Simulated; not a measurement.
A periodic structure is given below.

```
CELL_PARAMETERS angstrom
3.82400 0.00000 0.00000
0.00000 3.82400 0.00000
0.00000 0.00000 23.56383
ATOMIC_POSITIONS crystal
Ti 0.50000 0.50000 0.31828
Al 0.00000 0.00000 0.31828
Al 0.00000 0.50000 0.40914
Al 0.50000 0.00000 0.40914
Ti 0.00000 0.00000 0.50000
Al 0.50000 0.50000 0.50000
Al 0.50000 0.00000 0.59086
Al 0.00000 0.50000 0.59086
Ti 0.50000 0.50000 0.68172
Al 0.00000 0.00000 0.68172
```

Summarise the structure in words.

Answer. The compound is Ti$_{3}$Al$_{7}$. In the cell are 3 Ti, 7 Al, which makes 1 formula unit. Ti takes two kinds of site: 2h with eight Al at 2.70 to 2.87 Å; 1b with twelve Al in a distorted cuboctahedral arrangement at 2.70 to 2.87 Å. Al takes three kinds of site: 2g with four Ti and four Al (2.70 Å to Ti, 2.87 Å to Al); 4i with eight Al and four Ti in a distorted cuboctahedral arrangement (2.70 to 2.87 Å to Al, 2.87 Å to Ti); 1d with eight Al and four Ti in a distorted cuboctahedral arrangement (2.87 Å to Al, 2.70 Å to Ti). The contacts within bonding distance build Ti3Al7 layers parallel to (001).

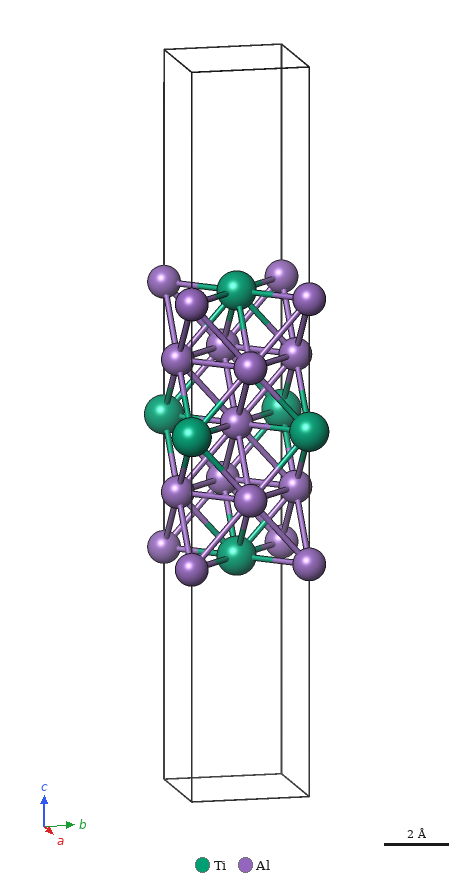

The crystal in a ball-and-stick representation, seen slightly off an axis. The wireframe shows the simulation cell.

The structure comes from a structure based on an entry of the Materials Project, from which, or from its relaxed cell, a slab was cut. Earlier steps of the study may have refined or changed the cell and positions. It went into a calculation with the program.
